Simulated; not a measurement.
```yaml
crystal:
  lattice:
    - [4.92250, 0.00000, 0.00000]
    - [0.00000, 4.92250, 0.00000]
    - [0.00000, 0.00000, 4.92250]
  atoms:
    - { symbol: Tl, position: [0.00000, 0.00000, 0.00000] }
    - { symbol: Tl, position: [0.50000, 0.50000, 0.00000] }
    - { symbol: Tl, position: [0.50000, 0.00000, 0.50000] }
    - { symbol: Tl, position: [0.00000, 0.50000, 0.50000] }
```

Space group Fm-3m; computed without spin polarisation.

All numbers below come from an electronic-structure code, DFT r2SCAN, scalar-relativistic, plane waves, PAW.

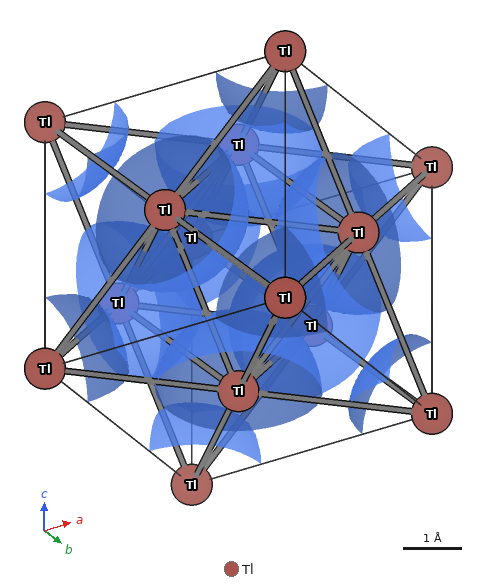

Tl. Isosurface of the valence pseudo-density at 0.15 e/Å³ (blue), seen at an oblique angle. Sticks mark near contacts.

The density is the valence pseudo-density of a PAW calculation; it isn't the true density close to the nuclei.

How is the density connected at this value?

At this value the density breaks into separate islands; it holds about 90 % of the electrons treated as valence (semicore included). It bridges none of the near contacts. It is pinched off along the sampled Tl–Tl (3.48 Å) contacts. On the grid the lowest density along these lines, outside the cores, is 0.11 e/Å³ (Tl–Tl, 3.48 Å).

Does the calculation make it a metal, or give it a gap?

It has no gap at the Fermi level in this calculation.

Cost: the r2SCAN cell relaxation behind this needed 14 s (wall time) on one thread of Arm Neoverse V2, with a peak memory of 0.4 GiB. The command was `dft run input.yaml --threads 1 --pin off --max-ram 2560MiB --backend cpu --events-out ev --progress --plain --runs-dir out`. The host was shared with other jobs. The program was a development build.
